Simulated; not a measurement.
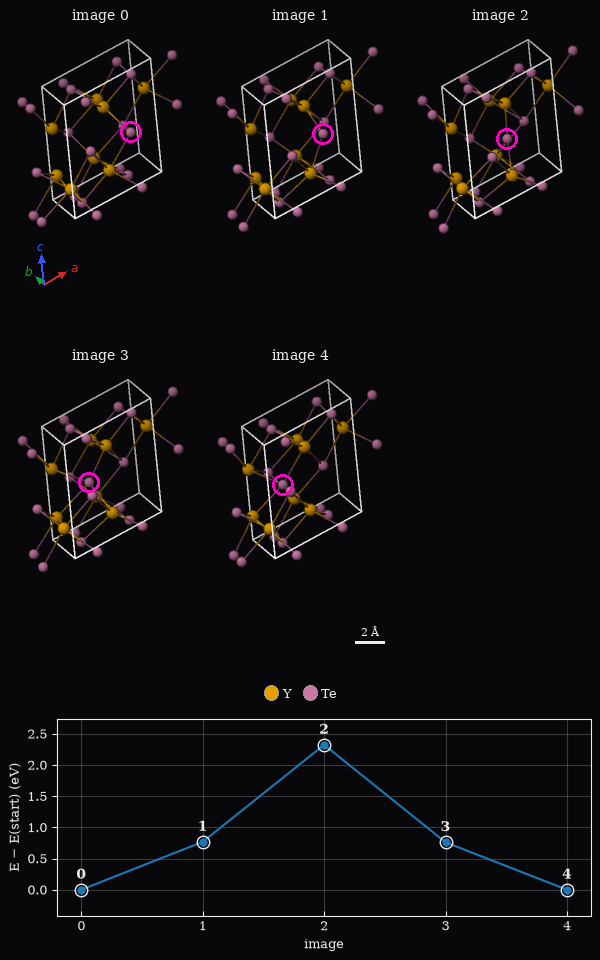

A nudged-elastic-band calculation for a defect cell of composition Y8Te7 with a Te vacancy (15 atoms in the cell). Images are numbered from 0 (start) to 4 (end). The picture is a ball-and-stick view of the reduced simulation cell (origin moved), seen slightly off an axis. The moving atom is ringed, with any periodic copies. Lengths and directions refer to the drawn axes. Bonds to atoms that aren't drawn are left out.

Computed with an electronic-structure code, DFT, PAW plane waves, PBE.

Input file:
```yaml
crystal:
  lattice:
    - [0.0, 6.05325, 6.05325]
    - [6.05325, 0.0, 6.05325]
    - [6.05325, 6.05325, 0.0]
  atoms:
    - { symbol: "Y", position: [0.00232005, 0.00480647, -0.00070916] }
    - { symbol: Te, position: [0.25300351, 0.25030442, 0.24818282] }
    - { symbol: "Y", position: [-0.0019244, -0.00036295, 0.50260619] }
    - { symbol: "Y", position: [0.0003785, 0.50644125, -0.00905012] }
    - { symbol: Te, position: [0.2520738, 0.7496736, 0.25002919] }
    - { symbol: "Y", position: [-0.00047418, 0.50189324, 0.50072975] }
    - { symbol: Te, position: [0.24765371, 0.75254205, 0.74671143] }
    - { symbol: "Y", position: [0.49806899, 0.00155507, -0.00136162] }
    - { symbol: Te, position: [0.75037459, 0.25182477, 0.24898962] }
    - { symbol: "Y", position: [0.49684606, -0.00069781, 0.49858509] }
    - { symbol: Te, position: [0.75100045, 0.25133079, 0.74556629] }
    - { symbol: "Y", position: [0.50174612, 0.4980868, 0.00150019] }
    - { symbol: Te, position: [0.75068652, 0.75016321, 0.2483501] }
    - { symbol: "Y", position: [0.49900394, 0.49848108, 0.50169552] }
    - { symbol: Te, position: [0.74761026, 0.74874751, 0.74971916] }
kpoints:
  mp_grid: { grid: [2, 2, 2] }
magnetization:
  spin_polarized: false
scf:
  occupations: { method: gaussian, width: 0.1 }
hamiltonian:
  pseudopotentials: { kind: paw }
  xc: pbe
basis:
  ecutwfc: 420
neb:
  images: 3
  relax_end_points: true
  climbing: true
  f_tol: 0.1
  max_iterations: 40
  order_check: false
  final_atoms:
    - { symbol: "Y", position: [0.00232005, 0.00480647, -0.00070916] }
    - { symbol: Te, position: [0.25300351, 0.25030442, 0.24818282] }
    - { symbol: "Y", position: [-0.0019244, -0.00036295, 0.50260619] }
    - { symbol: "Y", position: [0.0003785, 0.50644125, -0.00905012] }
    - { symbol: Te, position: [0.2520738, 0.7496736, 0.25002919] }
    - { symbol: "Y", position: [-0.00047418, 0.50189324, 0.50072975] }
    - { symbol: Te, position: [0.24765371, 0.75254205, 0.74671143] }
    - { symbol: "Y", position: [0.49806899, 0.00155507, -0.00136162] }
    - { symbol: Te, position: [0.75037459, 0.25182477, 0.24898962] }
    - { symbol: "Y", position: [0.49684606, -0.00069781, 0.49858509] }
    - { symbol: Te, position: [0.75100045, 0.25133079, 0.74556629] }
    - { symbol: "Y", position: [0.50174612, 0.4980868, 0.00150019] }
    - { symbol: Te, position: [0.75068652, 0.75016321, 0.2483501] }
    - { symbol: "Y", position: [0.49900394, 0.49848108, 0.50169552] }
    - { symbol: Te, position: [0.24889292, 1.2450142, 0.75686538] }
```

Command:
```bash
dft run input.yaml --threads 4 --pin off --max-ram 8192MiB --backend cpu --events-out ev --progress --plain --runs-dir out
```

Question: What happens along the path, and what is the barrier?

Answer: The two ends have the same energy, and the highest point, image 2, lies 2.32 eV above the start. It is a vacancy jump: a nearby atom moves into the empty site and leaves its own site empty. A Te atom travels furthest, 3.77 Å from end to end, along [−1 1 0], on a path that bends up to 0.11 Å away from the straight line. At the highest image its nearest neighbour (Y) is 2.73 Å away, against 3.07 Å at the start, and the surrounding atoms stand up to 0.61 Å off the mean of their end positions. The band converged in 16 iterations. The largest component of the band force went from 5.4 to 0.029 eV/Å. The climbing image converged on the top of the path. Its curvatures weren't checked. The force threshold of 0.1 eV/Å is loose, so the barrier is approximate.

Run time: the run behind this (15 atoms in its input) took 7.7 min of wall time on 4 threads of Arm Neoverse V2, with a peak memory of 2.4 GiB. The host was shared, so the time is rough. The program was a development build.
